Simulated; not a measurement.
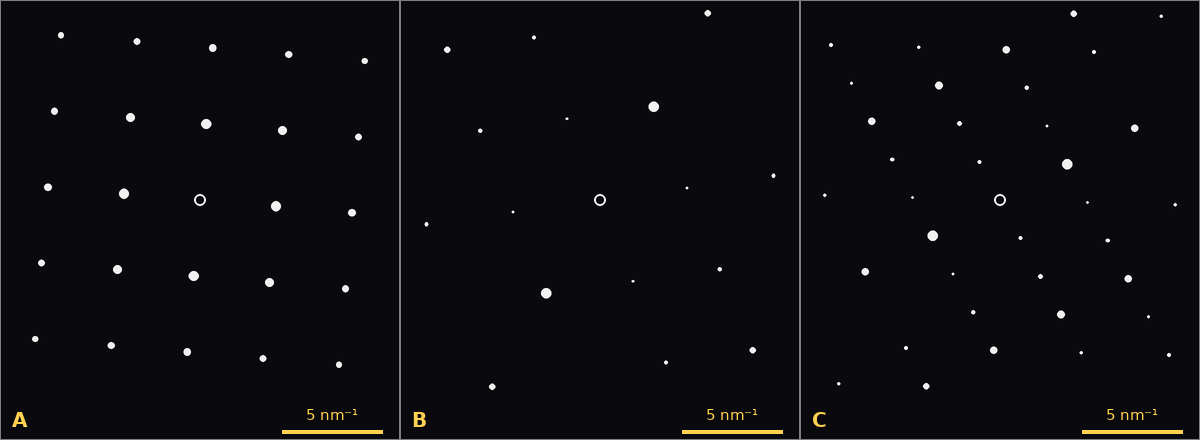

Simulated selected-area electron diffraction patterns (120 kV, kinematic approximation, thin crystal, B = 0.5 Å² for all atoms).

All three come from TbAg2, space group I4/mmm (No. 139), a = 3.709 Å, c = 9.251 Å. Structure: the input geometry of an electronic-structure calculation (not necessarily at equilibrium).

Q: Assign the zone axes [001], [110], [201] to A, B and C.

A: A is [001]: square net of 1 -1 0 at d = 2.62 Å and 1 1 0 at d = 2.62 Å, at 90.0°. B is [201]: centred rectangular net of -1 1 2 (weak) at d = 2.28 Å and -1 -1 2 (weak) at d = 2.28 Å, at 75.9°. C is [110]: rectangular net of 0 0 2 (weak) at d = 4.63 Å and 1 -1 0 at d = 2.62 Å, at 90.0°.

Run time: the calculation behind this (3 atoms in its input) took 44 s (wall time) on 2 threads (processor not recorded). The program was a development build.
